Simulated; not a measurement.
# Al2O3 (R3m): a series of runs

One crystal, Al2O3, is run at these levels: PBE; tasks: single point.

Program: an electronic-structure code. These are calculated values, not measurements. Logs are shortened: lines on timing, memory, paths and dates and some standing lists are left out, and cuts for length are marked.

## (1) The crystal as given

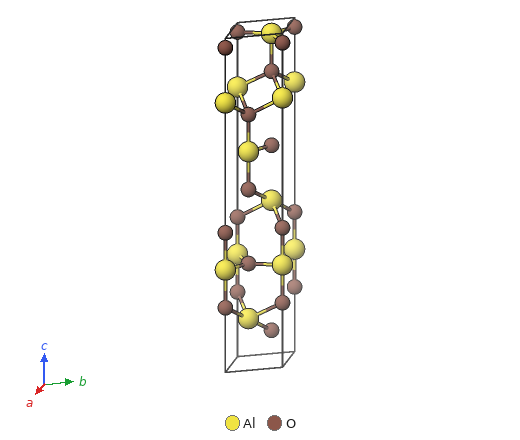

The structure, seen slightly off an axis (aluminium yellow, oxygen brown).

Measurements of this composition are mostly on another form, of space group No. 167.

## (2) Single point, PBE, 8.46 Å³/atom (volume scaled by 0.94)

The input, input.yaml:

```yaml
crystal:
  lattice:
    - [1.4702051971, 0.8488233663, 5.6489927118]
    - [-1.4702051971, 0.8488233663, 5.6489927118]
    - [0.0, -1.6976467326, 5.6489927118]
  atoms:
    - { symbol: Al, position: [0.30673961, 0.30673961, 0.30673961] }
    - { symbol: Al, position: [0.80706128, 0.80706128, 0.80706128] }
    - { symbol: O, position: [0.19349481, 0.19349481, 0.19349481] }
    - { symbol: O, position: [0.41787587, 0.41787587, 0.41787587] }
    - { symbol: O, position: [0.97182741, 0.97182741, 0.97182741] }
kpoints:
  mp_grid: { grid: [10, 10, 10] }
scf:
  occupations: { method: fermi_dirac, width: 0.05 }
hamiltonian:
  xc: pbe
  pseudopotentials: { kind: all_electron, lapw: { basis_error: 0.001 } }
output:
  forces: true
  stress: true
  eigenvalues: true
```

Potentials or basis: all-electron LAPW, scalar-relativistic.

The run is started by

```bash
$ dft run input.yaml --threads 4 --pin off --max-ram 12288MiB --backend cpu --events-out ev --progress --plain --runs-dir out
```

Standard output:

```text
Warning: RAYON_NUM_THREADS=4 ignored (pool sized by the plan → 4); use --threads N
LAPW: plane waves up to 11.452 Å⁻¹, error target 1.0e-3 eV per atom; small_component_spin mean_spin; O in spheres of 0.820 Å, 8 of its electrons in bands, Dirac shells []; Al in spheres of 0.878 Å, 11 of its electrons in bands, Dirac shells [] (how accurate: hamiltonian.pseudopotentials.lapw.basis_error, Limitations)
Engine: dft, aarch64-unknown-linux-gnu
Pseudopotentials: kind: all_electron
Pseudopotential: Al, LAPW, valence charge 11, lapw/all_electron/scalar/gaussian/Al, Koelling and Harmon's equation, gaussian nucleus
Pseudopotential: O, LAPW, valence charge 8, lapw/all_electron/scalar/gaussian/O, Koelling and Harmon's equation, gaussian nucleus
Functional definition: PBE
  parameter kappa = 0.804
  parameter beta = 0.06672455060314922
  exchange = pbe_x(kappa = kappa, mu = beta*pi^2/3)
  correlation = pbe_c(beta = beta)
Crystal: 5 atoms, lattice volume = 42.298 Å³
Basis set: ecut = 499.6646178105401 eV, 1071 PW (Γ), FFT grids on a1−a3, a2−a3, a3, exchange–correlation at level 2
Bands: 28, of which v1, the nominal top of the filled ones, is band 23 counted from 1 (22 counted from 0)
Symmetry: 6 space group operations
Space group: R3m (ITA 160), of the structure as read, at distance tolerance 3.5e-5 Å
k-points: 116 of 1000 (time reversal used)
Non-local potential: Al, projectors of the file, none
Non-local potential: O, projectors of the file, none
Initial density: superposition of atomic densities (chi_scale 0.1, normalization cell, long waves kept (reshape's long-wave potential 0.02 eV rms))
Initial wavefunctions: plane waves of lowest kinetic energy (no species holds an atomic orbital)
Functional: x = pbe(κ = 0.804, μ = 0.2195149727645171), c = pbe(β = 0.06672455060314922)
iter 1 solved again at ethr=2.14e-2 eV; its pass at ethr=1.00e-1 eV (dr2=9.85e0 eV) is discarded
SCF iter   1: F=—  HF=-19371.715082 eV  |F-HF|=—  |Δ(HF+E_count)|=         —  Δρ=1.56e-1  dr2=9.85e0  ethr=2.14e-2  ⟨swp⟩=2.0  Hψ=23149  notcnv=0
preconditioner: auto → none  [insulator: Δε(μ)=7.094 eV  Ē_g=19.117 eV  σ=0.050 eV  W_gap=1.00  n_scr=16 (ndim 8)  ℏωp=28.0 eV  f_vac=0.000  D(μ)=0.00/eV (n_scr^D=0)  ε∞_Penn≈3.1]
iter 2 solved again at ethr=4.88e-4 eV; its pass at ethr=2.14e-2 eV (dr2=2.25e-1 eV) is discarded
SCF iter   2: F=—  HF=-19367.361656 eV  |F-HF|=—  |Δ(HF+E_count)|=    4.35e0  Δρ=3.68e-2  dr2=2.25e-1  ethr=4.88e-4  ⟨swp⟩=2.1  Hψ=17854  notcnv=0
SCF iter   3: F=—  HF=-19366.918889 eV  |F-HF|=—  |Δ(HF+E_count)|=   4.43e-1  Δρ=1.85e-2  dr2=1.18e-1  ethr=4.88e-4  ⟨swp⟩=3.0  Hψ=11345  notcnv=0
SCF iter   4: F=—  HF=-19366.931352 eV  |F-HF|=—  |Δ(HF+E_count)|=         —  Δρ=4.50e-3  dr2=7.87e-3  ethr=2.57e-4  ⟨swp⟩=2.0  Hψ=9860  notcnv=0
the basis was enlarged: its passes take 715.6 KiB over the memory plan, 4 of 4 planned eigensolver slots
SCF iter   5: F=—  HF=-19366.926969 eV  |F-HF|=—  |Δ(HF+E_count)|=   4.38e-3  Δρ=7.20e-4  dr2=1.70e-4  ethr=1.71e-5  ⟨swp⟩=3.0  Hψ=9976  notcnv=0
SCF iter   6: F=—  HF=-19366.926944 eV  |F-HF|=—  |Δ(HF+E_count)|=   2.47e-5  Δρ=3.36e-4  dr2=2.58e-5  ethr=3.69e-7  ⟨swp⟩=3.0  Hψ=9720  notcnv=0
SCF iter   7: F=—  HF=-19366.926979 eV  |F-HF|=—  |Δ(HF+E_count)|=   3.45e-5  Δρ=7.87e-5  dr2=2.28e-6  ethr=5.61e-8  ⟨swp⟩=3.0  Hψ=10259  notcnv=0
SCF iter   8: F=—  HF=-19366.926979 eV  |F-HF|=—  |Δ(HF+E_count)|=   3.86e-7  Δρ=2.82e-5  dr2=3.40e-7  ethr=4.95e-9  ⟨swp⟩=3.0  Hψ=9834  notcnv=0
SCF iter   9: F=-19366.926979 eV  HF=-19366.926979 eV  |F-HF|=2.51e-8  |Δ(HF+E_count)|=   6.31e-8  Δρ=1.06e-5  dr2=1.98e-8  ethr=7.39e-10  ⟨swp⟩=3.0  Hψ=9685  notcnv=0
SCF 1 converged in 9 iterations: F = -19366.926979 eV  dr2 = 1.98e-8
SCF converged after 9 iterations
Free energy (F): -19366.926979 eV
Harris-Foulkes:  -19366.926979 eV  (|F-HF|=2.51e-8)
Internal energy: -19366.926979 eV  (E = F + TS)
E sigma→0 (E₀):  -19366.926979 eV
Fermi energy:    12.624607 eV
--- Per-component energies (eV) ---
  E_band       = -3881.471021
  E_kinetic    = 19402.458643
  E_xc         = -1724.371195
  E_electrostatic = -37045.014427  (all electrons and nuclei)
  E_smearing   = -0.000000  (= −TS)
  E_closure    = 0.000000  (closes the sum)
  E_atoms      = -19330.276356  (free atoms, spherical and without spin; not in F)
  Σ components = -19366.926979   (vs F -19366.926979, Δ=0.00e0)
  Basis errors (estimates in eV, not in F): energy 5.2e-4 per atom: plane waves 4.7e-4 (2.8e-4 summed), levels above the bands 1.3e-91, relativity 9.7e-8, radial functions 4.6e-5, core shells 2.6e-10; eigenvalues (radial functions only) 9.1e-7; not estimated: angular momenta, meshes, grids; target (lapw.basis_error) 1.0e-3; muffin-tin radii O 0.820 Å, Al 0.878 Å
--- Forces (eV/Å), atoms counted from 1 ---
  atom   1  Al     0.00000000    -0.00000000    -0.02004598
  atom   2  Al     0.00000000     0.00000000    -0.04105886
  atom   3  O      0.00000000    -0.00000000     0.25822598
  atom   4  O      0.00000000     0.00000000    -0.17590561
  atom   5  O      0.00000000     0.00000000    -0.02122037
  max |Σ_I F_I| component: 4.84e-6 eV/Å
--- Stress (GPa, compression-positive) ---
       26.179853       0.000000       0.000000
        0.000000      26.179853      -0.000000
        0.000000      -0.000000      21.870636
  P = ⅓ Tr σ = 24.7434 GPa (247.434 kbar)
--- Band table (eV; the first three rows and the last of 116) ---
  k-point 0: bands = ["-494.0430", "-493.6656", "-493.6357", "-90.8855", "-90.5817", "-52.3893", "-52.3355", "-52.3355", "-52.0707", "-52.0707", "-51.9958", "-10.1286", "-8.2366", "-7.0199", "4.9139", "5.4668", "6.1279", "6.1279", "8.0946", "8.0946", "9.0834", "9.0834", "10.1828", "15.0503", "18.2730", "18.5961", "23.2305", "23.2305"]
  k-point 1: bands = ["-494.0430", "-493.6656", "-493.6357", "-90.8853", "-90.5816", "-52.3891", "-52.3369", "-52.3359", "-52.0726", "-52.0712", "-51.9957", "-10.0132", "-8.1741", "-6.9712", "4.6372", "5.3752", "6.0633", "6.1298", "7.9186", "7.9707", "8.6950", "9.0880", "10.0340", "15.6018", "18.6286", "18.8267", "22.8747", "23.5407"]
  k-point 2: bands = ["-494.0430", "-493.6656", "-493.6357", "-90.8850", "-90.5812", "-52.3886", "-52.3406", "-52.3368", "-52.0776", "-52.0725", "-51.9952", "-9.6893", "-8.0007", "-6.8576", "3.9992", "5.0175", "5.9012", "6.0296", "7.3217", "7.6831", "8.2962", "9.0704", "9.6721", "16.6631", "18.9757", "19.6206", "22.1644", "22.9534"]
  k-point 115: bands = ["-494.0430", "-493.6656", "-493.6357", "-90.8855", "-90.5817", "-52.3893", "-52.3355", "-52.3355", "-52.0707", "-52.0707", "-51.9958", "-9.8198", "-8.9892", "-6.4876", "3.7343", "6.1106", "6.1106", "7.9581", "8.1772", "8.1772", "8.3474", "9.0165", "9.0165", "16.4206", "17.3043", "18.2215", "23.1386", "23.1386"]
```

Wall time 47 s (4 threads of Arm Neoverse V1, shared host); peak memory 0.81 GiB.

Results:

```yaml
Free_energy: -19366.9270 eV
Pressure: 24.7 GPa
Largest_force: 0.258 eV/Å
Band_gap_on_the_k_mesh: 4.87 eV, direct
```

## (3) Single point, PBE, 8.64 Å³/atom (volume scaled by 0.96)

Changes to input.yaml since step 2:

```diff
@@ -2,5 +2,5 @@
   lattice:
-    - [1.4702051971, 0.8488233663, 5.6489927118]
-    - [-1.4702051971, 0.8488233663, 5.6489927118]
-    - [0.0, -1.6976467326, 5.6489927118]
+    - [1.480559096, 0.8548011926, 5.6887756614]
+    - [-1.480559096, 0.8548011926, 5.6887756614]
+    - [0.0, -1.7096023852, 5.6887756614]
   atoms:
```

Potentials or basis: all-electron LAPW, scalar-relativistic.

The run is started by

```bash
$ dft run input.yaml --threads 4 --pin off --max-ram 12288MiB --backend cpu --events-out ev --progress --plain --runs-dir out
```

It took 47 s on 4 threads of Arm Neoverse V1, shared host; peak memory 0.81 GiB.

Results (log left out):

```
Free energy            : -19367.0481 eV
Pressure               : 18.5 GPa
Largest force          : 0.195 eV/Å
Band gap on the k mesh : 4.68 eV, direct
```

## (4) Single point, PBE, 8.82 Å³/atom (volume scaled by 0.98)

Changes to input.yaml since step 3:

```diff
@@ -2,5 +2,5 @@
   lattice:
-    - [1.480559096, 0.8548011926, 5.6887756614]
-    - [-1.480559096, 0.8548011926, 5.6887756614]
-    - [0.0, -1.7096023852, 5.6887756614]
+    - [1.490770171, 0.8606965595, 5.7280098368]
+    - [-1.490770171, 0.8606965595, 5.7280098368]
+    - [0.0, -1.7213931191, 5.7280098368]
   atoms:
```

The run is started by

```bash
$ dft run input.yaml --threads 4 --pin off --max-ram 12288MiB --backend cpu --events-out ev --progress --plain --runs-dir out
```

Wall time 47 s (4 threads of Arm Neoverse V1, shared host); peak memory 0.81 GiB.

The run converged. Its results:

- Free energy: -19367.1360 eV
- Pressure: 12.9 GPa
- Largest force: 0.136 eV/Å
- Band gap on the k mesh: 4.49 eV, direct

## (5) Single point, PBE, 9.00 Å³/atom

Changes to input.yaml since step 4:

```diff
@@ -2,5 +2,5 @@
   lattice:
-    - [1.490770171, 0.8606965595, 5.7280098368]
-    - [-1.490770171, 0.8606965595, 5.7280098368]
-    - [0.0, -1.7213931191, 5.7280098368]
+    - [1.500843248, 0.8665122532, 5.76671378]
+    - [-1.500843248, 0.8665122532, 5.76671378]
+    - [0.0, -1.7330245065, 5.76671378]
   atoms:
```

The run is started by

```bash
$ dft run input.yaml --threads 4 --pin off --max-ram 12288MiB --backend cpu --events-out ev --progress --plain --runs-dir out
```

Run time: 47 s. Hardware: 4 threads of Arm Neoverse V1, shared host; peak memory 0.81 GiB.

Results (log left out):

- Free energy: -19367.1936 eV
- Pressure: 7.7 GPa
- Largest force: 0.081 eV/Å
- Band gap on the k mesh: 4.31 eV, direct

## (6) Single point, PBE, 9.18 Å³/atom (volume scaled by 1.02)

Changes to input.yaml since step 5:

```diff
@@ -2,5 +2,5 @@
   lattice:
-    - [1.500843248, 0.8665122532, 5.76671378]
-    - [-1.500843248, 0.8665122532, 5.76671378]
-    - [0.0, -1.7330245065, 5.76671378]
+    - [1.5107828969, 0.8722509122, 5.8049050505]
+    - [-1.5107828969, 0.8722509122, 5.8049050505]
+    - [0.0, -1.7445018245, 5.8049050505]
   atoms:
```

Potentials or basis: all-electron LAPW, scalar-relativistic.

The run is started by

```bash
$ dft run input.yaml --threads 4 --pin off --max-ram 12288MiB --backend cpu --events-out ev --progress --plain --runs-dir out
```

Wall time 47 s (4 threads of Arm Neoverse V1, shared host); peak memory 0.81 GiB.

The run converged. Its results:

```
Free energy            : -19367.2237 eV
Pressure               : 3.1 GPa
Largest force          : 0.030 eV/Å
Band gap on the k mesh : 4.14 eV, direct
```

## (7) Single point, PBE, 9.36 Å³/atom (volume scaled by 1.04)

Changes to input.yaml since step 6:

```diff
@@ -2,5 +2,5 @@
   lattice:
-    - [1.5107828969, 0.8722509122, 5.8049050505]
-    - [-1.5107828969, 0.8722509122, 5.8049050505]
-    - [0.0, -1.7445018245, 5.8049050505]
+    - [1.5205934504, 0.8779150379, 5.8426002953]
+    - [-1.5205934504, 0.8779150379, 5.8426002953]
+    - [0.0, -1.7558300758, 5.8426002953]
   atoms:
```

The run is started by

```bash
$ dft run input.yaml --threads 4 --pin off --max-ram 12288MiB --backend cpu --events-out ev --progress --plain --runs-dir out
```

It took 47 s on 4 threads of Arm Neoverse V1, shared host; peak memory 0.8 GiB.

The run converged. Its results:

```yaml
Free_energy: -19367.2291 eV
Pressure: -1.1 GPa
Largest_force: 0.018 eV/Å
Band_gap_on_the_k_mesh: 3.97 eV, direct
```

## (8) Single point, PBE, 9.54 Å³/atom (volume scaled by 1.06)

Changes to input.yaml since step 7:

```diff
@@ -2,5 +2,5 @@
   lattice:
-    - [1.5205934504, 0.8779150379, 5.8426002953]
-    - [-1.5205934504, 0.8779150379, 5.8426002953]
-    - [0.0, -1.7558300758, 5.8426002953]
+    - [1.5302790201, 0.8835070041, 5.8798153133]
+    - [-1.5302790201, 0.8835070041, 5.8798153133]
+    - [0.0, -1.7670140084, 5.8798153133]
   atoms:
```

The run is started by

```bash
$ dft run input.yaml --threads 4 --pin off --max-ram 12288MiB --backend cpu --events-out ev --progress --plain --runs-dir out
```

Run time: 46 s. Hardware: 4 threads of Arm Neoverse V1, shared host; peak memory 0.79 GiB.

Results (log left out):

```yaml
Free_energy: -19367.2118 eV
Pressure: -4.9 GPa
Largest_force: 0.062 eV/Å
Band_gap_on_the_k_mesh: 3.80 eV, direct
```

## (9) The reference run

An earlier run on the cell as given: functional PBE; potentials or basis all-electron LAPW, scalar-relativistic; cutoff 478 eV (chosen from the basis error); basis error allowed 0.001 eV/atom; k mesh 10 × 10 × 10; occupations fermi-dirac, width 0.05 eV; no spin polarisation.

* Pressure: 7.7 GPa
* Largest force: 0.081 eV/Å
* Band gap on the k mesh: 4.31 eV, direct
* Loewdin charges: Al +1.27, +1.21; O -0.76, -0.74, -0.80 e
